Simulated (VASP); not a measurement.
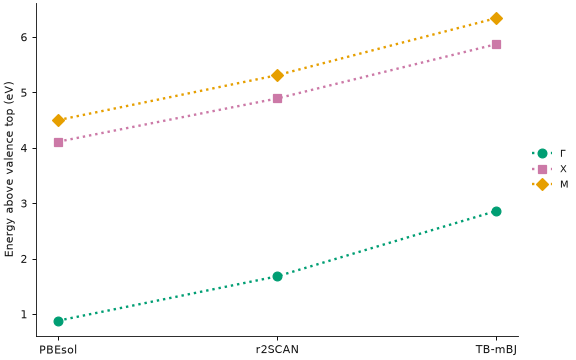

Lowest conduction level at each named k point, counted from the valence-band top at Γ, by several methods on one cell of rutile-type SnO₂, space group P4_2/mnm (No. 136), 6 atoms in the cell; a = 4.771 Å, c = 3.217 Å (tetragonal axes). All runs are without spin-orbit coupling and carry no moments.

### Does r2SCAN shift these levels rigidly from PBEsol?

The shifts are +0.80 eV at Γ, +0.78 eV at X and +0.81 eV at M, and at points that aren't plotted +0.91 eV (Z), +0.91 eV (R) and +0.92 eV (A): over the named points that both runs hold, a spread of 0.14 eV on a mean of 0.85 eV, so one shift describes them only roughly.

### How do the methods rank at Γ?

From low to high: PBEsol 0.88, r2SCAN 1.68, TB-mBJ 2.86 eV.

### Do the methods agree on which of these conduction levels is lowest?

Yes: all put it at Γ.

| method | program | Γ (eV) | X (eV) | M (eV) |
| --- | --- | --- | --- | --- |
| PBEsol | VASP | 0.88 | 4.11 | 4.50 |
| r2SCAN | VASP | 1.68 | 4.89 | 5.31 |
| TB-mBJ | VASP | 2.86 | 5.87 | 6.34 |

Settings. PBEsol: VASP PAW PBE potentials, release 64 (Sn_d, O), 6×6×8 k mesh, 600 eV cutoff, Gaussian smearing of 0.03 eV (VASP 6.6.1). r2SCAN: VASP PAW PBE potentials, release 64 (Sn_d, O), 6×6×8 k mesh, 520 eV cutoff, Gaussian smearing of 0.03 eV (VASP). TB-mBJ: VASP PAW PBE potentials, release 64 (Sn_d, O), 6×6×8 k mesh, 520 eV cutoff, Gaussian smearing of 0.03 eV (VASP 6.6.1).

The PAW data sets were made with another functional. The cell was relaxed beforehand with PBEsol. LDA, GGA and most meta-GGA functionals understate gaps. TB-mBJ: this is a model potential built to give gaps, with no total energy.

Wall-clock times with 6 atoms in the input: PBEsol cell relaxation, 54 s; TB-mBJ band structure, 3 min; r2SCAN band structure, 3.5 min. They ran on 2 MPI ranks of Intel Xeon 6975P-C (Granite Rapids). Launch command: `mpirun -np 2 vasp_std > vasp.out`. Each time covers all that its run computed. The hosts were shared with other jobs.
